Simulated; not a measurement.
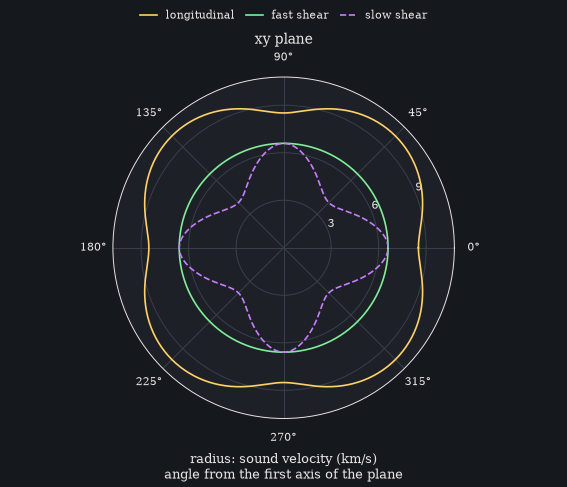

The picture above shows the sound velocities against the direction of travel in the xy plane, from the elastic constants and the density for Al₃GaN₄, space group P-43m (No. 215).

The given structure:
```
CELL_PARAMETERS angstrom
4.37020 0.00000 0.00000
0.00000 4.37020 0.00000
0.00000 0.00000 4.37020
ATOMIC_POSITIONS crystal
Al 0.50000 0.50000 0.00000
Al 0.50000 0.00000 0.50000
Al 0.00000 0.50000 0.50000
Ga 0.00000 0.00000 0.00000
N 0.74489 0.74489 0.25511
N 0.74489 0.25511 0.74489
N 0.25511 0.74489 0.74489
N 0.25511 0.25511 0.25511
```

Method: elastic stress-strain coefficients at zero temperature from small strains of the given cell, Voigt order xx yy zz yz xz xy, Cartesian axes of the cell vectors; plane waves with PAW datasets, Γ-centred k mesh. Level: LDA, no spin polarisation.

- wave cutoff: 420 eV
- k mesh: 6×6×6
- occupations: fixed
- ions: relaxed
- strain amplitude: 0.002

**How fast does sound travel along the Cartesian axes?**

Along x the longitudinal wave runs at 8.51 km/s and the transverse ones at 6.59 and 6.59 km/s, the same along y and z; along x + y they run at 9.98, 6.59 and 4.03 km/s (density 4.11 g/cm³).

Cost: a run of the LDA elastic-constant calculation behind this (8 atoms in its input) took 2 min (wall time) on 2 threads of Intel Xeon at 2.7 GHz, with a peak memory of 0.5 GiB. Launch command: `dft run input.yaml --threads 2 --pin off --max-ram 7168MiB --backend cpu --events-out ev --progress --plain --runs-dir out`. The host was shared with other jobs. The program was a development build.
